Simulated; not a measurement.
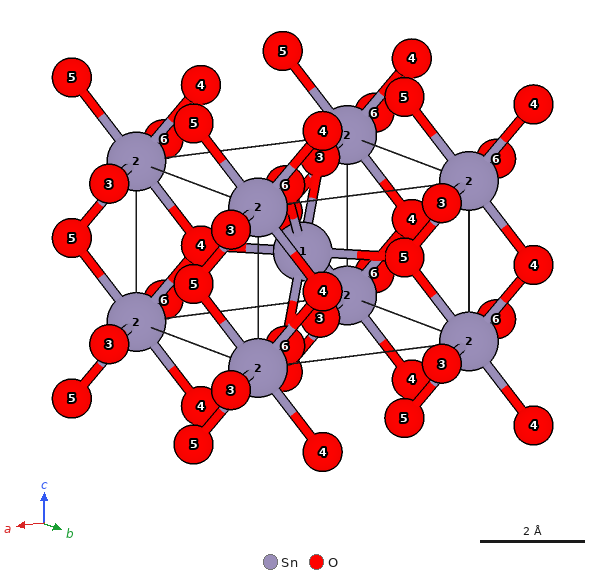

Reference structure: crystalline SnO$_{2}$. The picture is a ball-and-stick view of the cell of the calculation, seen from a free direction.

These are results of an electronic-structure code, DFT LDA, scalar-relativistic, plane waves, PAW, not measurements. Set-up: plane-wave cutoff 420 eV; k-point mesh 6 × 6 × 8; occupations gaussian; smearing width 0.02 eV; no spin polarisation.

Now this is done to it. Biaxial strain in the a–b plane, +6.0 %, is applied. The c axis and the atoms are relaxed.

Q: What is the effect?

A: It costs 72.8 meV per atom. Pressure: 0.0 GPa before, −9.7 GPa after. The principal stresses (compression positive) are 0.0 GPa along c and −14.5 GPa across it. The gap on the k-mesh goes from 1.16 to 0.72 eV. The drawn cell changes as follows: a 4.721 → 5.005 Å (+6.0 %), b 4.724 → 5.008 Å (+6.0 %), c 3.190 → 3.083 Å (−3.4 %); the volume changes by +8.6 %. The largest moves relative to the cell, 0.017 Å, are those of O3, O4, O5 and O6. O5 goes along [−3 2 0]. Sn stays in place. Among the bonded contacts that change: O–Sn 2.051 → 2.053 to 2.183 Å. The space group stays P4_2/mnm (No. 136).

The changed structure in the same view:

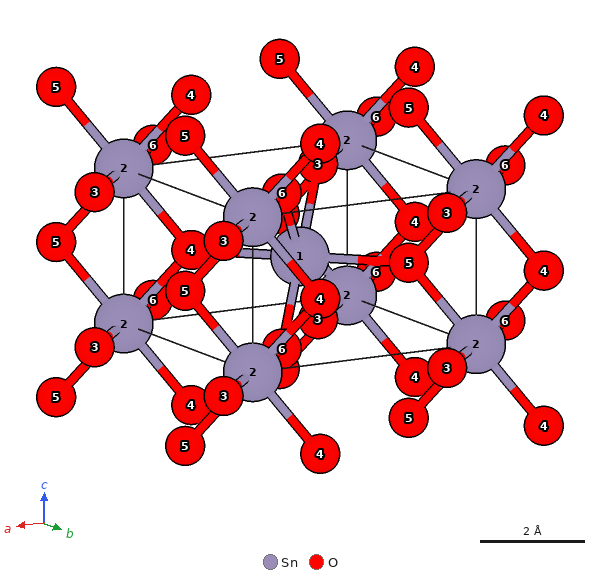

Wall time of the runs with 6 atoms in the input, where recorded: LDA single point, 18 s on one thread of Intel Xeon at 2.5 GHz (Skylake/Cascade Lake); LDA cell relaxation, 22 s on one thread of virtual AMD Turin (Zen 5). This isn't a like-for-like benchmark. The hosts were shared with other jobs. The program was a development build.
